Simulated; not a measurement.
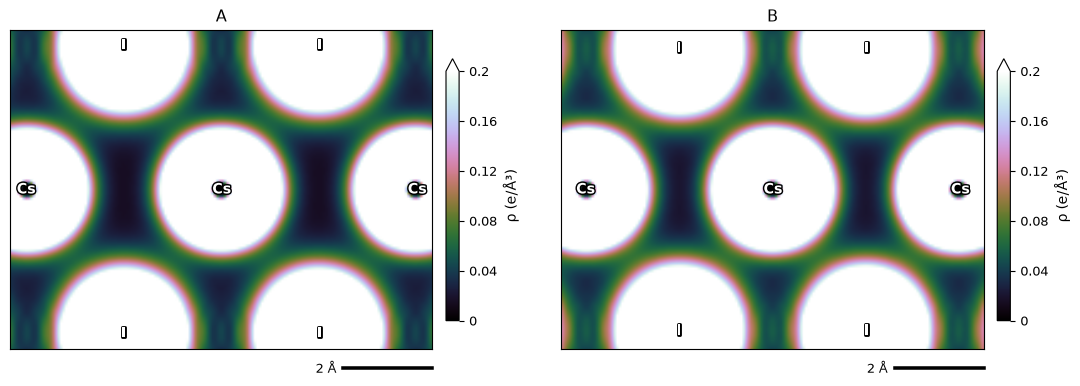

CsI. The valence electron density of two cells that differ in size and shape, on the (101̄) plane of each (indices in the axes of the calculation cell), at one length scale and on one colour scale; one has 41.9 and the other 45.6 Å³ an atom.

Space group P4/mmm.

The calculation used DFT PBE, scalar-relativistic, plane waves, PAW.

The larger cell:

```
CELL_PARAMETERS angstrom
4.38403 0.00000 0.00000
0.00000 4.38403 0.00000
0.00000 0.00000 4.74937
ATOMIC_POSITIONS crystal
Cs 0.00000 0.00000 0.00000
I 0.50000 0.50000 0.50000
```

The smaller cell: a = 4.201 Å, b = 4.201 Å, c = 4.749 Å, α = 90.00°, β = 90.00°, γ = 90.00°.

Which panel shows the smaller cell, and what does the compression change?

Answer. Panel B is the smaller cell, by 8 % in volume. From the larger cell to the smaller, the shortest Cs–I contact goes from 3.90 to 3.80 Å, and the density at its midpoint from 0.06 to 0.07 e/Å³; the pressure goes from 1.4 to 3.0 GPa; the Kohn–Sham gap goes from 3.7 eV to 3.4 eV.

Timing: of two timed runs behind this (PBE single point; inputs of 2 atoms), the shorter took 4.4 s of wall time and the longer 4.8 s, on one thread of Arm Neoverse V1. The hosts were shared with other jobs. The program was a development build.
